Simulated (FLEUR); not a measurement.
## MoSi2: 7 runs along one coordinate

System: MoSi2 (3 atoms in the cell).
Method: Kohn-Sham DFT of a periodic cell, PBE, all-electron, no spin polarisation (FLEUR MaX-R8.1 (later development tree)).

The 7 runs differ only in the geometry, by an even scaling of the cell at fixed fractional positions. The structure derives from an entry of the Crystallography Open Database.

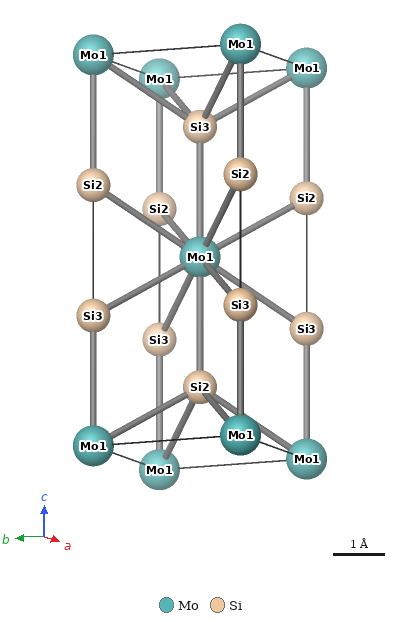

Figure 1. The structure of run 4 (ball-and-stick view of the cell 2 times as large as that of the calculation, set on its symmetry axes, seen at an oblique angle; atoms are numbered from 1 in the order of the input).

## Input of run 4
```
<?xml version="1.0" encoding="UTF-8" standalone="no"?>
<fleurInput fleurInputVersion="0.39">
   <comment>
      Si2Mo                                                                                               
   </comment>
   <calculationSetup>
      <cutoffs Kmax="4.41" Gmax="13.7" GmaxXC="13.7" numbands="0"/>
      <scfLoop itmax="60" minDistance="0.00001" maxIterBroyd="15" imix="Anderson" alpha="0.05" precondParam="0.0" spinf="2.0" sdNocoIR="T"/>
      <coreElectrons ctail="T" frcor="F" kcrel="0" coretail_lmax="0"/>
      <xcFunctional name="pbe" relativisticCorrections="F"/>
      <magnetism jspins="1"/>
      <soc l_soc="F" theta="0.0" phi="0.0" spav="F"/>
      <expertModes spex="0" secvar="F"/>
      <geometryOptimization l_f="T" forcealpha="1.0" forcemix="BFGS" epsdisp="0.0005" epsforce="0.0002"/>
      <ldaU l_linMix="F" mixParam="0.05" spinf="1.0"/>
   </calculationSetup>
   <cell>
      <bzIntegration valenceElectrons="38.0" mode="hist" fermiSmearingEnergy="0.00183747">
         <kPointListSelection listName="default-1"/>
         <!-- k-points included here -->
         <xi:include xmlns:xi="http://www.w3.org/2001/XInclude" href="kpts.xml"> </xi:include>
      </bzIntegration>
      <!-- symmetry operations included here -->
      <xi:include xmlns:xi="http://www.w3.org/2001/XInclude" href="sym.xml"> </xi:include>
      <bulkLattice scale="1.0">
         <bravaisMatrix>
            <row-1>   -3.0235617993599999     3.0235617993599999     7.4275685327402989</row-1>
            <row-2>    3.0235617993599999    -3.0235617993599999     7.4275685327402989</row-2>
            <row-3>    3.0235617993599999     3.0235617993599999    -7.4275685327402989</row-3>
         </bravaisMatrix>
      </bulkLattice>
   </cell>
   <atomSpecies>
      <species name="Molybdenum (Mo)" element="Mo" atomicNumber="42">
         <mtSphere radius="2.22" gridPoints="757" logIncrement="0.017"/>
         <atomicCutoffs lmax="9" lnonsphr="7"/>
         <electronConfig flipSpins="F">
            <coreConfig>(1s1/2) (2s1/2) (2p1/2) (2p3/2) (3s1/2) (3p1/2) (3p3/2) (3d3/2) (3d5/2)</coreConfig>
            <valenceConfig>(4s1/2) (4p1/2) (4p3/2) (5s1/2) (4d3/2) (4d5/2)</valenceConfig>
            <stateOccupation state="(5s1/2)" spinUp="0.500000" spinDown="0.500000"/>
            <stateOccupation state="(4d3/2)" spinUp="1.000000" spinDown="1.000000"/>
            <stateOccupation state="(4d5/2)" spinUp="1.500000" spinDown="1.500000"/>
         </electronConfig>
         <energyParameters s="5" p="5" d="4" f="4"/>
         <lo type="SCLO" l="0" n="4" eDeriv="0"/>
         <lo type="SCLO" l="1" n="4" eDeriv="0"/>
         <lo type="SCLO" l="1" n="4" eDeriv="1"/>
         <lo type="SCLO" l="2" n="4" eDeriv="2"/>
         <lo type="SCLO" l="3" n="4" eDeriv="2"/>
      </species>
      <species name="Silicon (Si)" element="Si" atomicNumber="14">
         <mtSphere radius="2.22" gridPoints="757" logIncrement="0.015"/>
         <atomicCutoffs lmax="9" lnonsphr="7"/>
         <electronConfig flipSpins="F">
            <coreConfig>(1s1/2)</coreConfig>
            <valenceConfig>(2s1/2) (2p1/2) (2p3/2) (3s1/2) (3p1/2) (3p3/2)</valenceConfig>
            <stateOccupation state="(3p1/2)" spinUp="0.333333" spinDown="0.333333"/>
            <stateOccupation state="(3p3/2)" spinUp="0.666667" spinDown="0.666667"/>
         </electronConfig>
         <energyParameters s="3" p="3" d="3" f="4"/>
         <lo type="SCLO" l="0" n="2" eDeriv="0"/>
         <lo type="SCLO" l="1" n="2" eDeriv="0"/>
         <lo type="SCLO" l="2" n="3" eDeriv="2"/>
         <lo type="SCLO" l="3" n="4" eDeriv="2"/>
      </species>
   </atomSpecies>
   <atomGroups>
      <atomGroup species="Molybdenum (Mo)">
         <relPos label="                   1">.0000000000 .0000000000 .0000000000</relPos>
         <force calculate="T" relaxXYZ="TTT"/>
      </atomGroup>
      <atomGroup species="Silicon (Si)">
         <relPos label="                   2">-.3330000000 -.3330000000 .0000000000</relPos>
         <relPos label="                   3">.3330000000 .3330000000 .0000000000</relPos>
         <force calculate="T" relaxXYZ="TTT"/>
      </atomGroup>
   </atomGroups>
   <output dos="F" band="F" slice="F">
      <checks vchk="F" cdinf="F"/>
      <bandDOS minEnergy="-.5*Htr" maxEnergy="0.5*Htr" sigma="0.015" storeEVData="T"/>
      <vacuumDOS vacdos="F" integ="F" star="F" nstars="0" locx1="0.0" locy1="0.0" locx2="0.0" locy2="0.0" nstm="0" tworkf="0.0"/>
      <unfoldingBand unfoldBand="F" supercellX="1" supercellY="1" supercellZ="1"/>
      <plotting iplot="0" polar="F">
         <plot TwoD="T" vec1="  1.0  0.0  0.0" vec2="  0.0  1.0  0.0" vec3="  0.0  0.0  1.0" zero="  0.0  0.0  0.0" file="plot"/>
      </plotting>
      <chargeDensitySlicing numkpt="0" minEigenval="0.0" maxEigenval="0.0" nnne="0" pallst="F"/>
      <specialOutput eonly="F"/>
      <moessbauerParams electricFieldGradient="T" isomerShift="T" coreHyperfine="T" valenceHyperfine="T"/>
      <magneticCircularDichroism mcd="F" energyLo="-10.0" energyUp="0.0"/>
   </output>
  <!-- We include the file relax.xml here to enable relaxations (see documentation) -->
  <xi:include xmlns:xi="http://www.w3.org/2001/XInclude" href="relax.xml"> <xi:fallback/> </xi:include>
</fleurInput>
```

Command:
```bash
inpgen -f crystal.txt -profile fastHighL; fleur_MPI
```

Lattice vectors (Å) and fractional positions of run 4:
```
  -1.600000    1.600000    3.930500
   1.600000   -1.600000    3.930500
   1.600000    1.600000   -3.930500
Mo  0.000000  0.000000  0.000000
Si  0.667000  0.667000  0.000000
Si  0.333000  0.333000  0.000000
```

Run 6 has the same physical settings and fractional positions; its lattice vectors (Å) are:
```
  -1.621055    1.621055    3.982223
   1.621055   -1.621055    3.982223
   1.621055    1.621055   -3.982223
```

## Results, with one run withheld

| run | volume per atom (Å³) | free energy per atom, from the lowest run given (meV) |
| --- | --- | --- |
| 1 | 12.611 | 49.10 |
| 2 | 12.879 | 24.11 |
| 3 | 13.148 | 8.19 |
| 4 | 13.416 | 0.44 |
| 5 | 13.684 | 0.00 |
| 6 | 13.953 | ? |
| 7 | 14.221 | 18.19 |

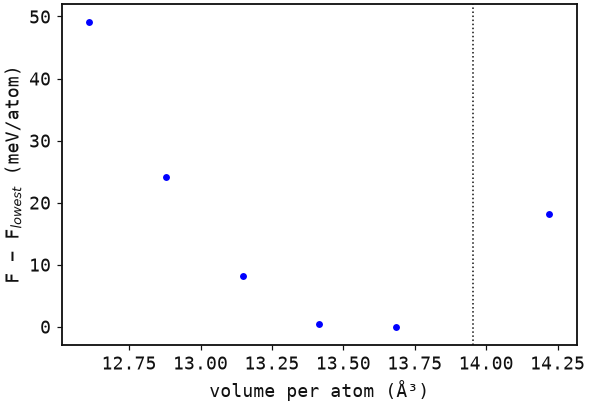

Figure 2. Free energy per atom of the runs given; the dotted line marks run 6.

Fit the runs given and predict run 6.

A cubic polynomial in V^(−2/3) (the Birch–Murnaghan form), fitted to the 6 runs given, misses them by at most 0.01 meV per atom. With x = V^(−2/3) − 0.17806 Å⁻², it reads F = 2.6052 + 2897.6 x + 6.4595e+05 x² + 8.0999e+05 x³ (meV per atom). At run 6 it gives 6.16 meV per atom, and the run itself gives 6.15. The fit has its minimum at 13.566 Å³ per atom, where V d²F/dV² gives 208 GPa. Cell shape and fractional positions are held, so this is the stiffness under even scaling; the relaxed bulk modulus wasn't computed.

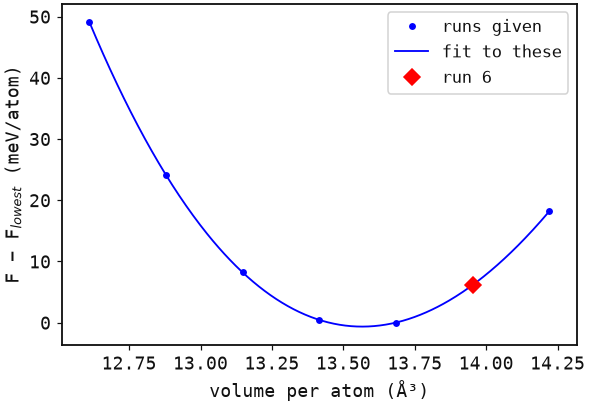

Figure 3. The fit and the withheld run.

## Output (run 6)
```
Welcome to FLEUR        (www.flapw.de)
      MaX-Release 8.1          (www.max-centre.eu)

 ========== k-point set info ==========
 Selected k-point list: default-1
 k-point list type: mesh
 12 x 12 x 12
 Number of k points: 163

 ------------Calculation Setup---------------------------
 Number of MPI-tasks      :            1
 Number of PE/node        :            1
 Number of OMP-threads    :            1
 Most efficient MPI parallelization for:
           1         163
 Additional eigenvalue parallelization possible
 Number of basis functions:          528
 Approximate size of matrices (H+S) per k-point:         0.004 GB
 --------------------------------------------------------

 Iteration:     1   Distance:      13.11740476 me/bohr^3

 Iteration:     2   Distance:      11.09697042 me/bohr^3

 Iteration:     3   Distance:       5.47065683 me/bohr^3

 Iteration:     4   Distance:       4.97810632 me/bohr^3

 Iteration:     5   Distance:       1.75910765 me/bohr^3

 Iteration:     6   Distance:       0.41486091 me/bohr^3

 Iteration:     7   Distance:       0.65478421 me/bohr^3

 Iteration:     8   Distance:       0.06919653 me/bohr^3

 Iteration:     9   Distance:       0.06417539 me/bohr^3

 Iteration:    10   Distance:       0.01001795 me/bohr^3

 Iteration:    11   Distance:       0.00937183 me/bohr^3

 Iteration:    12   Distance:       0.00119112 me/bohr^3

 Iteration:    13   Distance:       0.00023818 me/bohr^3

 Iteration:    14   Distance:       0.00023582 me/bohr^3

 Iteration:    15   Distance:       0.00003888 me/bohr^3

 Iteration:    16   Distance:       0.00003130 me/bohr^3

 Iteration:    17   Distance:       0.00001243 me/bohr^3

 Iteration:    18   Distance:       0.00000225 me/bohr^3

 ********************************************************************
 Run finished successfully
 Stop message:
   all done
 ********************************************************************
```

Wall-clock times with 3 atoms in the input: PBE equation of state (6 runs), 4.9 to 6.2 min each; PBE single point, 11 min. They ran on one thread of Arm Neoverse N1. The times give a sense of scale, and aren't a controlled comparison. The hosts were shared, so the times are rough.
